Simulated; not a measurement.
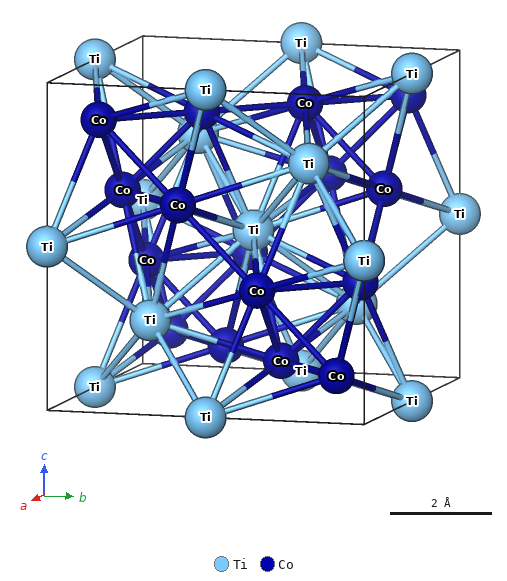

Phonons of a crystal of TiCo₂, space group Fd-3m (No. 227), at the zone centre. A ball-and-stick model of the conventional cell (4 times the calculation's cell), seen slightly off an axis. Lengths and directions refer to the drawn axes.

Method: DFT PBEsol, scalar-relativistic, plane waves, PAW.

Input
```yaml
crystal:
  lattice:
    - [0.0, 3.2807064866, 3.2807064866]
    - [3.2807064866, 0.0, 3.2807064866]
    - [3.2807064866, 3.2807064866, 0.0]
  atoms:
    - { symbol: Ti, position: [0.5, 0.5, 0.5] }
    - { symbol: Ti, position: [0.75, 0.75, 0.75] }
    - { symbol: Co, position: [0.125, 0.125, 0.125] }
    - { symbol: Co, position: [0.625, 0.125, 0.125] }
    - { symbol: Co, position: [0.125, 0.125, 0.625] }
    - { symbol: Co, position: [0.125, 0.625, 0.125] }
basis:
  ecutwfc: 420
kpoints:
  mp_grid: { grid: [10, 10, 10] }
hamiltonian:
  xc: pbesol
scf:
  occupations: { method: fermi_dirac, width: 0.15 }
output:
  eigenvalues: true
phonons:
  method: dfpt
  eigenvectors: true
```

Run as
```bash
dft run input.yaml --threads 2 --pin off --max-ram 6144MiB --backend cpu --events-out ev --progress --plain --runs-dir out
```

The frequencies depend somewhat on the k-mesh and the smearing.

Which optical modes does it have, at what frequencies, and is it stable there?

Answer. The calculation's cell holds 6 atoms, so there are 15 optical modes, in 6 levels. The optical modes span T₂u + 2T₁u + E_u + T₂g + A₂u. No level is unstable.

```tsv
level	symmetry	frequency (cm⁻¹)	activity
1	T₂u	38	silent
2	T₁u	161	infrared-active
3	E_u	207	silent
4	T₂g	239	Raman-active
5	T₁u	303	infrared-active
6	A₂u	394	silent
```

In this calculation the crystal has no gap, so free carriers would screen its infrared response.

The displacement patterns (one member of each degenerate set):

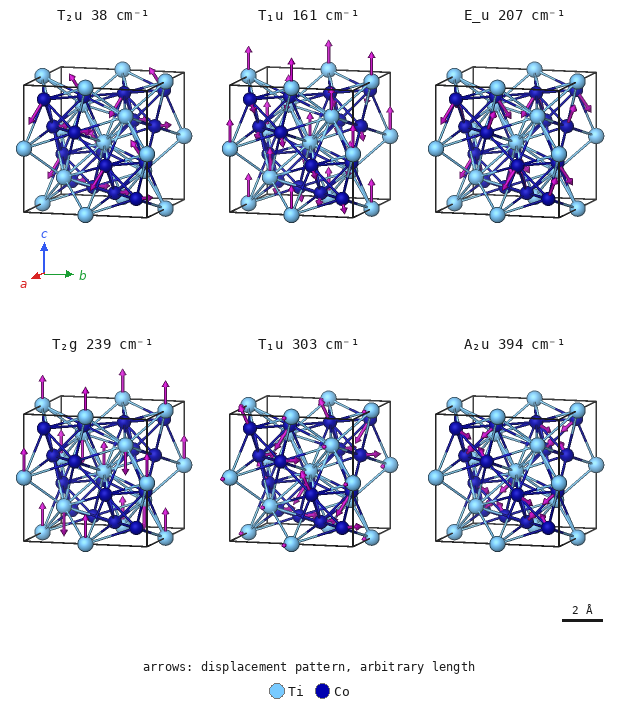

Limits of the set-up: an element that often carries a moment was run without spin polarisation.

A run of the PBEsol phonon calculation behind this took 2.8 min on 2 threads of virtual AMD Turin (Zen 5), with a peak memory of 3.7 GiB. The host was shared, so the time is rough. The program was a development build.
